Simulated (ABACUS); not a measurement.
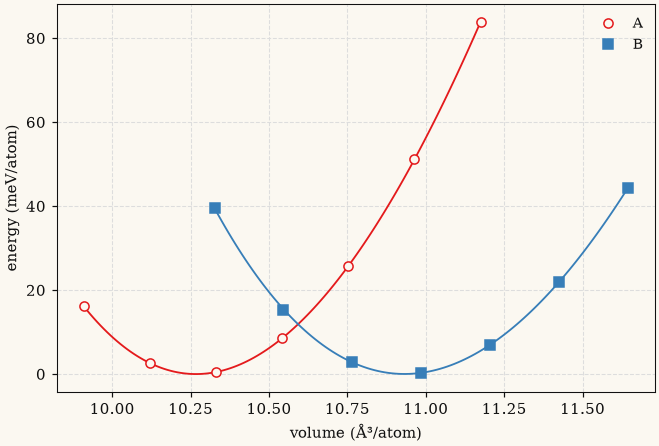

The figure compares two calculations of the energy against volume, each curve from its own zero. The first is for WC, space group Fm-3m (No. 225).

The cell holds 2 atoms.

Calculation (ABACUS 3.10.1): DFT in plane waves or numerical atomic orbitals with pseudopotentials, no spin polarisation; energies at scaled volumes of the given cell, shape and fractions fixed, counted from the fit's minimum, third-order Birch-Murnaghan fit. Level: PBEsol.

```json
{"setting": "k mesh", "value": "10×10×10"}
{"setting": "occupations", "value": "Fermi–Dirac"}
{"setting": "smearing width", "value": "0.05 eV"}
{"setting": "potentials", "value": "PseudoDojo NC SR 0.4.1 PBEsol standard"}
{"setting": "wave cutoff", "value": "1116 eV"}
{"setting": "density cutoff", "value": "4463 eV"}
{"setting": "program settings", "value": "basis pw"}
```

In the second, W is replaced by Ta on all its sites, which gives TaC in the same structure.

Which of A and B is the second calculation, and what did the change do?

B. The equilibrium volume rises from 10.27 to 10.93 Å³/atom (+6.4 %) and the bulk modulus falls from 389 to 341 GPa (−12 %).

V0 and the bulk modulus come from third-order Birch–Murnaghan fits.

Run times: 16 timed runs behind this (PBEsol equation of state; inputs of 2 atoms) took 2.8 to 40 s of wall time each (median 5 s), on 4 MPI ranks of AMD EPYC 9R45 (Zen 5) or Intel Xeon 6975P-C (Granite Rapids). Launch command: `OMP_NUM_THREADS=1 mpirun -np 4 abacus > log`. The hosts were shared, so the times are rough.
